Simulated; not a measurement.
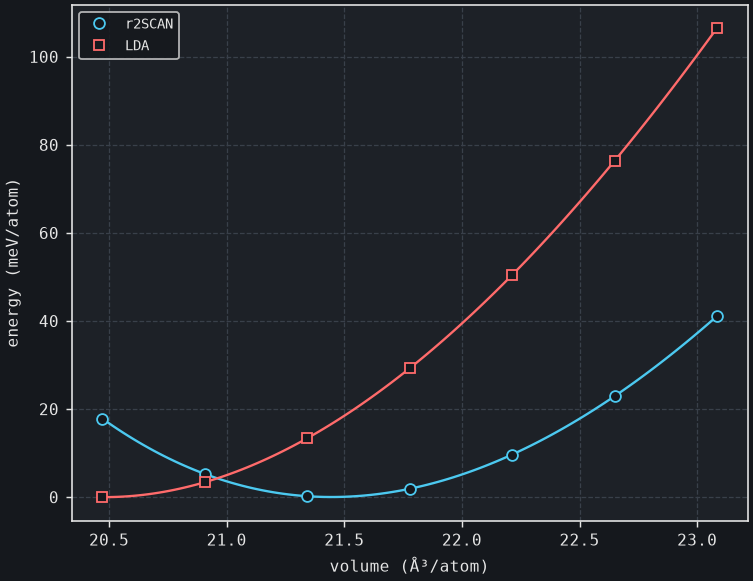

The plot gives the computed energy against volume, with one curve for each functional, for TaSeS (space group P3m1).

How it was computed, with an electronic-structure code: all-electron LAPW DFT, no spin polarisation; energies at scaled volumes of the given cell, shape and fractions fixed, counted from the fit's minimum, third-order Birch-Murnaghan fit. All runs: no spin polarisation.

k mesh 9×9×4; occupations Fermi–Dirac; smearing width 0.05 eV; potentials all electron LAPW, scalar relativistic.

> Order the curves by fitted equilibrium volume, smallest first.

LDA 20.481, r2SCAN 21.445 Å³/atom.

> Order the curves by fitted bulk modulus, smallest first.

r2SCAN 119.2, LDA 127.0 GPa.

Limits of the calculation: the fit and the printed pressures may not fully agree, or the minimum may lie near the end of the range (LDA); the atomic fractions, and in a volume scan the shape, are frozen while scaling, which makes layered, chain and framework solids too stiff.

Wall-clock times with 3 atoms in the input: LDA equation of state, 2.6 min; r2SCAN equation of state, 3 min. They ran on 2 threads of Arm Neoverse V2. This isn't a like-for-like benchmark. The hosts were shared, and the program was a development build.
